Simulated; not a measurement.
Consider CuO.

```
Cu O
1.0
     4.65783    0.00000    0.00000
     0.00000    3.40380    0.00000
    -0.85478    0.00000    5.02548
Cu O
4 4
Direct
  0.25000 0.75320 0.50000
  0.75000 0.25320 0.50000
  0.25000 0.24680 0.00000
  0.75000 0.74680 0.00000
  0.48850 0.08290 0.75370
  0.98850 0.58290 0.75370
  0.48850 0.91710 0.25370
  0.98850 0.41710 0.25370
```

Space group Cc; not relaxed (largest force 0.8 eV/Å); computed pressure about 10 GPa in this cell.

Theory: Kohn-Sham DFT of a periodic cell, PBE, built-in PAW.

Q: Predict the valence pseudo-density and electron localisation function between the atoms.

A: Cu–O (1.89 Å): ρ at the midpoint is about 0.74 e/Å³; the ELF peaks at about 0.80 in the valence shell of O, 0.6 Å from its nucleus, and is about 0.20 at the midpoint (no shared electron pair shows on this line).
Cu–O (2.01 Å): ρ at the midpoint is about 0.56 e/Å³; the ELF peaks at about 0.85 in the valence shell of O, 0.6 Å from its nucleus, and is about 0.20 at the midpoint; no localised pair shows between them.

Q: Does the calculation make it a metal, or give it a gap?

A: It has no gap at the Fermi level in this calculation; for some compounds with open d or f shells that is a failure of the functional, or of the magnetic order tried, and not a property.

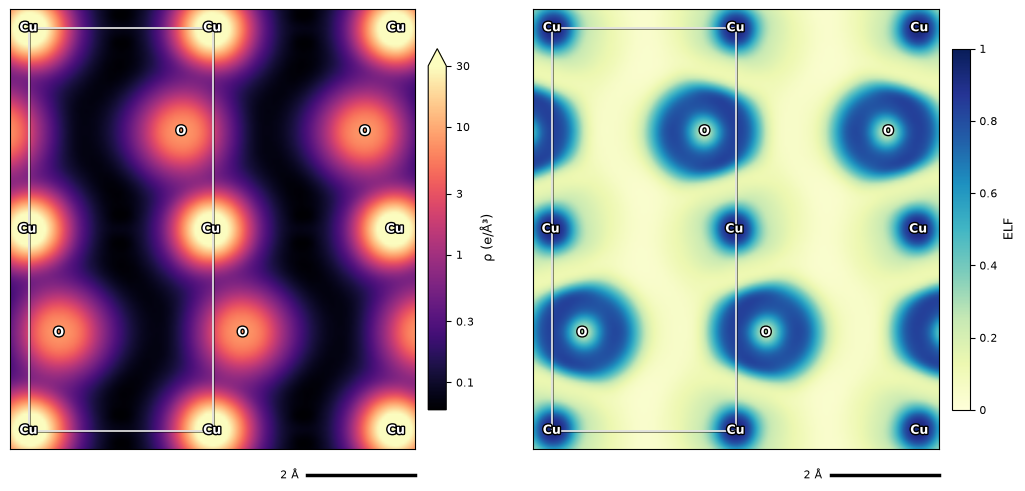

Computed valence pseudo-density and electron localisation function on the (101) plane of the conventional cell, in this order. 

In a PAW calculation such maps are meaningful between the atoms, not at the nuclei.

Timing: a run of the PBE single point behind this (4 atoms in its input) took 15 s (wall time) on one thread of Intel Xeon at 2.3 GHz, with a peak memory of 0.42 GiB. The command was `dft run input.yaml --threads 1 --pin off --max-ram 3584MiB --backend cpu --events-out ev --progress --plain --runs-dir out`. The host was shared, and the program was a development build.
